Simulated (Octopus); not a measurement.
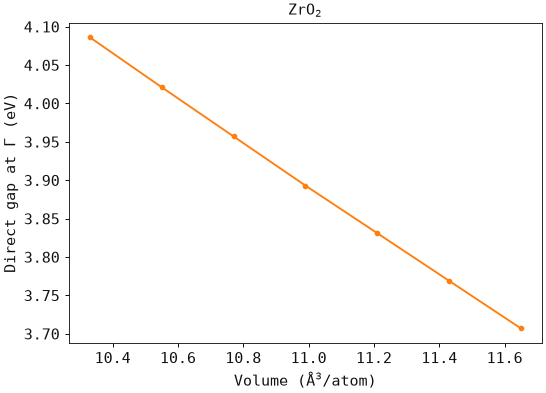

Direct gap at Γ.

System: fluorite-type ZrO₂, space group Fm-3m (No. 225), 3 atoms in the primitive cell. The cell is scaled uniformly. Octopus; PBE, pseudodojo_pbe (PseudoDojo 0.5, PBE), no spin polarisation, no spin-orbit coupling, 9×9×9 k mesh, Fermi-Dirac smearing of 0.05 eV.

How does this gap move from 10.33 Å³/atom to 11.65 Å³/atom?

Γ falls by 0.38 eV.

What is the deformation potential dE/d ln V?

A straight line against ln V has a slope of −3.2 eV at Γ.

The values:
| volume | Γ (eV) |
| --- | --- |
| 10.33 Å³/atom | 4.09 |
| 10.55 Å³/atom | 4.02 |
| 10.77 Å³/atom | 3.96 |
| 10.99 Å³/atom | 3.89 |
| 11.21 Å³/atom | 3.83 |
| 11.43 Å³/atom | 3.77 |
| 11.65 Å³/atom | 3.71 |

The smallest gap over all k points computed is 3.59, 3.53, 3.47, 3.42, 3.36, 3.30 and 3.25 eV in turn; it lies up to 0.50 eV under the lowest value plotted. LDA, GGA and most meta-GGA functionals understate gaps. The usual form of ZrO2 is monoclinic (baddeleyite). A mesh with an odd division misses points of the zone boundary, where a smaller gap can lie.

Wall times with 3 atoms in the input: PBE single point, 3.3 min on one thread of Intel Xeon 6975P-C (Granite Rapids); PBE equation of state (6 runs), 5.8 to 7.4 min each on one thread of Intel Xeon Platinum 8223CL (Skylake/Cascade Lake). Each time covers all that its run computed. The hosts were shared with other jobs.
